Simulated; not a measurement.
**Geometry relaxation of Al4N5 (part 4 of 4)**

Al4N5 (slab, 9 atoms in the cell); DFT LDA, scalar-relativistic, plane waves, PAW, PAW set soft_1, spin-polarised; cutoff 420 eV, 9×9×1 k-mesh, Gaussian smearing of 0.05 eV, collinear spins. The structure derives from an entry of the Crystallography Open Database. The input holds or restrains some coordinates.

Geometry of the input (Å; fractional positions):
```
3.0887  0.0000  0.0000
-1.5443  2.6749  0.0000
0.0000  0.0000  23.4417
N  0.3333  0.6667  0.1706
Al 0.6667  0.3333  0.1955
N  0.6667  0.3333  0.2761
Al 0.3333  0.6667  0.3010
N  0.3333  0.6667  0.3838
Al 0.6667  0.3333  0.4042
N  0.6667  0.3333  0.4879
Al 0.3333  0.6667  0.5094
N  0.3333  1.0000  0.5785
```

## Output, continued
```
Per-site moments (μB) at R_I (Å): [(-0.3833702387052805, 0.7739423901617168), (-0.00217334300471726, 0.7739423901617168), (-0.03138378969482811, 0.7739423901617168), (-0.0015020333686619257, 0.7739423901617168), (0.009048647295125592, 0.7615374299470405), (0.005237645399566646, 0.7615374299470405), (0.13485205641179335, 0.7645267387100553), (0.007806785420743285, 0.7645267387100553), (1.5939288794943587, 0.806742139133645)]
Free energy (F): -3925.609643 eV
Harris-Foulkes:  -3925.609643 eV  (|F-HF|=4.00e-8)
Internal energy: -3925.604267 eV  (E = F + TS)
E sigma→0 (E₀):  -3925.606955 eV
Entropy (-TS):   -0.005376 eV (-0.597 meV/atom)
Fermi energy:    -0.337106 eV
Dipole field:    D = -0.001998 V/Å  (p = -0.002138 e·Å, saw-weighted, corrected)
Work function:   Φ+ = 7.4892 eV   Φ− = 7.4424 eV
Levels:          The Fermi level and band energies are counted from a zero that moves with the ramp; work functions are not
--- Per-component energies (eV) ---
  E_band       = -237.542524
  E_kinetic    = 742.088057
  E_local      = -16746.164531  (includes V_loc(G=0)·N_el)
  E_nonlocal   = 226.749129
  E_hartree    = 8078.247444
  E_xc         = -445.365882
  E_vxc        = -494.530534  (∫ρ·V_xc dr)
  E_paw        = -2376.039474  (= ΣΔE_a)
  E_vpaw       = -122.180415  (= ΣTr[D̂ρ^β])
  E_aug_tail   = 0.003974  (compensation charges beyond the density's cutoff)
  E_efield     = 0.000002  (sawtooth field / dipole correction)
  E_vefield    = -0.006361  (∫n·V_field dr)
  E_ewald      = 6594.253927
  E_core_change = 0.623086  (= ΣΔE_core)
  E_smearing   = -0.005376  (= −TS)
  E_closure    = 0.000000  (closes the sum)
  Σ components = -3925.609643   (vs F -3925.609643, Δ=0.00e0)
--- Forces (eV/Å), atoms counted from 1 ---
  atom   1  N      0.00029788     0.00037162     2.14541551
  atom   2  Al    -0.00007039    -0.00009134    -2.51033374
  atom   3  N     -0.00060089    -0.00142677     1.06082886
  atom   4  Al    -0.00056241    -0.00151203    -0.41079661
  atom   5  N      0.00455306    -0.00220956    -1.15963465
  atom   6  Al    -0.00116030    -0.00105543     1.27566826
  atom   7  N      0.19715008     0.38563123    -1.80533854
  atom   8  Al     0.13390916    -0.29802541     1.39380026
  atom   9  N     -0.33351499    -0.08168726     0.01042460
  max |Σ_I F_I| component: 3.39e-5 eV/Å
--- Band table (eV; the first three rows and the last of 82) ---
  k-point 0 ↑: bands = ["-16.8489", "-16.1123", "-15.3989", "-13.7759", "-13.3682", "-7.1486", "-5.3811", "-3.6710", "-2.8516", "-2.8439", "-2.4299", "-2.3382", "-2.1199", "-2.1161", "-1.7797", "-0.8792", "-0.7719", "-0.5241", "-0.2501", "-0.2501", "3.3428", "4.5849", "4.9866", "6.2165", "6.6593", "7.1193", "7.4259", "8.1711", "8.5989"]
  k-point 1 ↑: bands = ["-16.6897", "-15.9653", "-15.2728", "-13.7006", "-13.2435", "-7.0019", "-5.3472", "-3.8760", "-3.4388", "-3.0174", "-2.9714", "-2.6658", "-2.4638", "-2.2155", "-1.7350", "-0.9841", "-0.8896", "-0.8050", "-0.5403", "-0.3538", "3.8373", "4.9892", "5.5154", "6.5395", "6.9176", "7.3213", "7.6659", "7.9446", "8.3703"]
  k-point 2 ↑: bands = ["-16.2386", "-15.5548", "-14.9323", "-13.5158", "-12.9025", "-6.6267", "-5.6192", "-4.8019", "-4.4899", "-4.0141", "-3.3733", "-3.0798", "-2.7679", "-2.4654", "-2.2009", "-2.0849", "-1.1307", "-0.9066", "-0.6025", "-0.4920", "4.4710", "5.2010", "5.9955", "6.6293", "6.9601", "7.5038", "7.7508", "8.0438", "8.2262"]
  k-point 40 ↓: bands = ["-15.1320", "-14.4852", "-14.2131", "-12.8236", "-10.6624", "-7.0169", "-6.6708", "-6.0118", "-5.1142", "-4.4669", "-4.1855", "-3.6542", "-3.2926", "-3.1611", "-2.7489", "-1.7513", "-1.1798", "-0.3187", "0.2472", "1.6632", "4.2303", "4.5002", "5.6078", "6.1692", "7.0842", "7.8808", "8.2312", "8.8050", "9.1050"]
--- Relaxed structure (4 steps of the walk, 4 accepted, 0 SCFs on fresh bases) ---
  F+E_penalty+E_count = -3925.60964269 eV   max|allowed force component| = 1.042e-2 eV/Å
  atoms:
    - { symbol: N, position: [0.3333333333000001, 0.6666666667000001, 0.1706357804] }
    - { symbol: Al, position: [0.6666666666999999, 0.33333333330000003, 0.1955203112] }
    - { symbol: N, position: [0.6666666666999999, 0.33333333330000003, 0.2760679086] }
    - { symbol: Al, position: [0.3333333333000001, 0.6666666667000001, 0.3009524394] }
    - { symbol: N, position: [0.3333333333000001, 0.6666666667000001, 0.3837737194] }
    - { symbol: Al, position: [0.6666666666999999, 0.33333333330000003, 0.4041582755] }
    - { symbol: N, position: [0.6666666666999999, 0.33333333330000003, 0.48787408139999994] }
    - { symbol: Al, position: [0.3333333333000001, 0.6666666667000001, 0.5094221312] }
    - { symbol: N, position: [0.33333333330000015, 1.0000000000000002, 0.5803558241093714] }
--- Löwdin populations: 9 sites ---
  site symbol       q [e]    m [muB]
     0      N      5.7518    -0.5947
     1     Al      1.9468     0.0281
     2      N      6.0013    -0.0426
     3     Al      1.9554    -0.0019
     4      N      6.0051     0.0111
     5     Al      1.9351     0.0136
     6      N      5.9637     0.1755
     7     Al      1.9531    -0.0435
     8      N      5.1904     2.1863
  spilling = 0.008034 (of n_electrons = 37.000000)
```

## File populations.tsv
```
# site	symbol	l	j	q_up	q_dn
# orbitals = lowdin
# n_electrons = 37.000000
# spilling = 0.008034
0	N	0_2S	-	0.718725	0.744302
0	N	1_2P	-	1.859786	2.428951
1	Al	0_3S	-	0.293064	0.283169
1	Al	1_3P	-	0.694360	0.676181
2	N	0_2S	-	0.694161	0.695745
2	N	1_2P	-	2.285190	2.326208
3	Al	0_3S	-	0.279241	0.279036
3	Al	1_3P	-	0.697514	0.699629
4	N	0_2S	-	0.686966	0.685282
4	N	1_2P	-	2.321129	2.311714
5	Al	0_3S	-	0.275834	0.272108
5	Al	1_3P	-	0.698524	0.688610
6	N	0_2S	-	0.703530	0.686119
6	N	1_2P	-	2.366098	2.207990
7	Al	0_3S	-	0.272422	0.285653
7	Al	1_3P	-	0.682425	0.712647
8	N	0_2S	-	0.896157	0.855547
8	N	1_2P	-	2.792195	0.646542
```

## Trajectory as extended XYZ (Å, eV, eV/Å), 4 frames, from step=1 to step=4
```
9
Lattice="3.0887 0.0000 0.0000 -1.5443 2.6749 0.0000 0.0000 0.0000 23.4417" Properties=species:S:1:pos:R:3:forces:R:3 step=1 energy=-3925.60130
N     0.0000    1.7832    4.0000    0.0004   0.0004   2.1436
Al    1.5443    0.8916    4.5833   -0.0001  -0.0001  -2.5003
N     1.5443    0.8916    6.4715   -0.0008  -0.0017   1.0342
Al    0.0000    1.7832    7.0549   -0.0007  -0.0015  -0.3843
N     0.0000    1.7832    8.9963    0.0052  -0.0016  -1.1925
Al    1.5443    0.8916    9.4742    0.0000  -0.0009   1.2991
N     1.5443    0.8916   11.4366    0.2248   0.4340  -1.9605
Al    0.0000    1.7832   11.9417    0.2302  -0.4558   1.1709
N    -0.5148    2.6749   13.5618   -0.4590   0.0271   0.3901
9
Lattice="3.0887 0.0000 0.0000 -1.5443 2.6749 0.0000 0.0000 0.0000 23.4417" Properties=species:S:1:pos:R:3:forces:R:3 step=2 energy=-3925.60664
N     0.0000    1.7832    4.0000    0.0004   0.0004   2.1442
Al    1.5443    0.8916    4.5833   -0.0001  -0.0001  -2.5043
N     1.5443    0.8916    6.4715   -0.0007  -0.0016   1.0442
Al    0.0000    1.7832    7.0549   -0.0006  -0.0015  -0.3943
N     0.0000    1.7832    8.9963    0.0049  -0.0019  -1.1797
Al    1.5443    0.8916    9.4742   -0.0005  -0.0009   1.2903
N     1.5443    0.8916   11.4366    0.2133   0.4142  -1.8968
Al    0.0000    1.7832   11.9417    0.1894  -0.3877   1.2665
N    -0.5148    2.6749   13.5791   -0.4060  -0.0209   0.2296
9
Lattice="3.0887 0.0000 0.0000 -1.5443 2.6749 0.0000 0.0000 0.0000 23.4417" Properties=species:S:1:pos:R:3:forces:R:3 step=3 energy=-3925.60964
N     0.0000    1.7832    4.0000    0.0003   0.0004   2.1454
Al    1.5443    0.8916    4.5833   -0.0001  -0.0001  -2.5106
N     1.5443    0.8916    6.4715   -0.0006  -0.0014   1.0607
Al    0.0000    1.7832    7.0549   -0.0006  -0.0015  -0.4108
N     0.0000    1.7832    8.9963    0.0046  -0.0022  -1.1594
Al    1.5443    0.8916    9.4742   -0.0012  -0.0011   1.2754
N     1.5443    0.8916   11.4366    0.1972   0.3857  -1.8052
Al    0.0000    1.7832   11.9417    0.1339  -0.2981   1.3934
N    -0.5148    2.6749   13.6046   -0.3335  -0.0816   0.0107
9
Lattice="3.0887 0.0000 0.0000 -1.5443 2.6749 0.0000 0.0000 0.0000 23.4417" Properties=species:S:1:pos:R:3:forces:R:3 step=4 energy=-3925.60964
N     0.0000    1.7832    4.0000    0.0003   0.0004   2.1454
Al    1.5443    0.8916    4.5833   -0.0001  -0.0001  -2.5103
N     1.5443    0.8916    6.4715   -0.0006  -0.0014   1.0608
Al    0.0000    1.7832    7.0549   -0.0006  -0.0015  -0.4108
N     0.0000    1.7832    8.9963    0.0046  -0.0022  -1.1596
Al    1.5443    0.8916    9.4742   -0.0012  -0.0011   1.2757
N     1.5443    0.8916   11.4366    0.1971   0.3856  -1.8053
Al    0.0000    1.7832   11.9417    0.1339  -0.2980   1.3938
N    -0.5148    2.6749   13.6046   -0.3335  -0.0817   0.0104
```

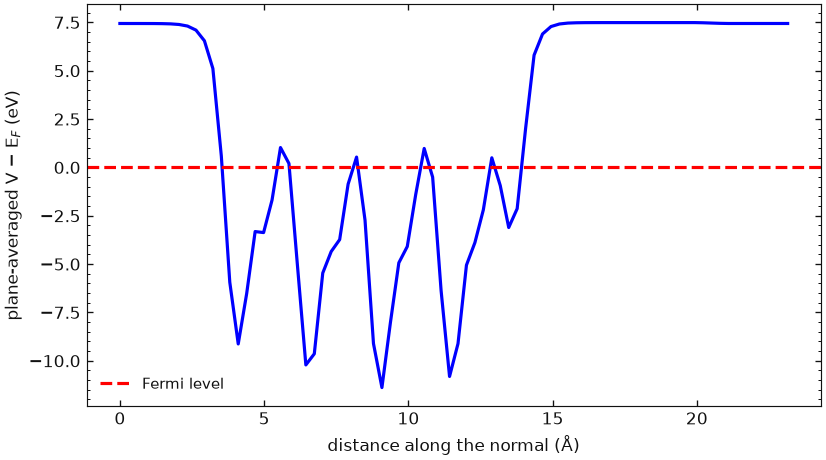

*Plane average of the electrostatic potential energy of an electron across the cell, from the Fermi level.*

The vacuum level lies 7.49 eV above the Fermi level on the upper side and 7.44 eV on the lower.

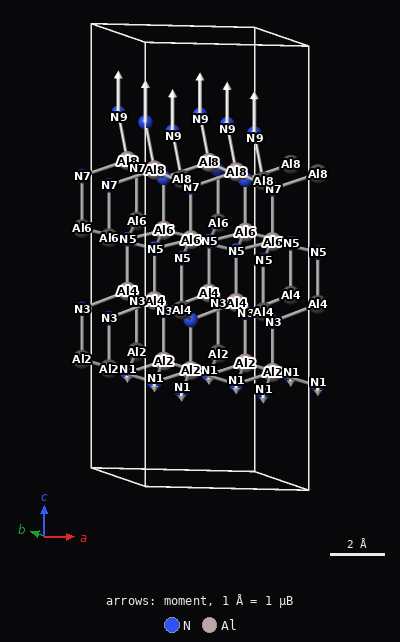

*Magnetic moments of the sites as white arrows (ball-and-stick view of the 2 × 2 repeat of the cell, with the vacuum cut short, seen slightly off an axis; neighbours outside the cell are drawn fainter; atoms are numbered from 1 in the order of the input); small moments hardly show. The run is collinear, so the axis drawn is arbitrary.*

Site moments: N9 (1.59 μB); N1 (−0.38 μB); N7 (0.13 μB). They are counted near the atoms and needn't add up to the moment of the cell.

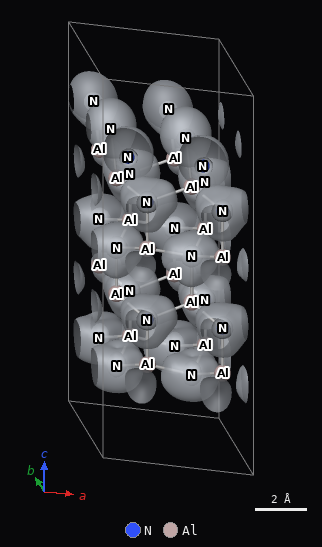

*Isosurface of the ELF at 0.65 (grey), seen at an oblique angle. Only the valence region is drawn (cores and ρ < 0.01 e/Å³ removed). Sticks mark near contacts.*

Values along some short contacts: Al–N (1.85 Å): the ELF is about 0.85 at the midpoint. Al–N (1.89 Å): the ELF is about 0.85 at the midpoint. The plotted fields are those of the smooth pseudo-waves, so they aren't physical inside the PAW spheres.

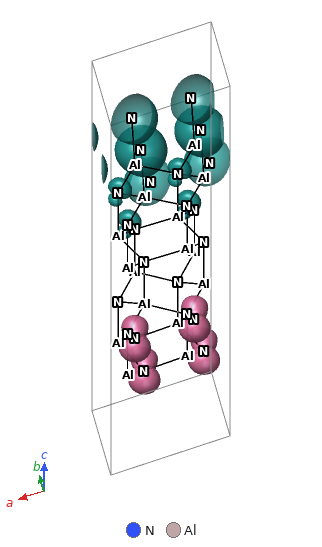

*Isosurfaces of the spin density at +0.08 (teal) and −0.08 e/Å³ (pink), seen at an oblique angle. Sticks mark near contacts.*

The largest spin moments sit on N: +1.6 μB in one cell of 9 atoms. The cell of the calculation (9 atoms) carries 1.7 μB net.

## Summary

| quantity | value |
| --- | --- |
| outcome | converged under the restraints of the input |
| electrons treated | 37 |
| free energy | −3925.6096 eV |
| work function, top face | 7.49 eV |
| work function, bottom face | 7.44 eV |
| Fermi energy | −0.337 eV |
| gap on the k-point mesh | none (metallic) |
| net moment of the cell | 1.74 μB |
| integrated absolute moment | 3.01 μB |
| final volume | 193.67 Å³ |
| work function (upper face) | 7.49 eV |
| largest force (length of the vector) at the end, held atoms and coordinates included | 2.510 eV/Å |
| wall time | 5 min |
| peak memory | 0.62 GiB |

Notes on the run: the PAW datasets were made with another functional; the exchange-correlation potential is rough where the density is thin.
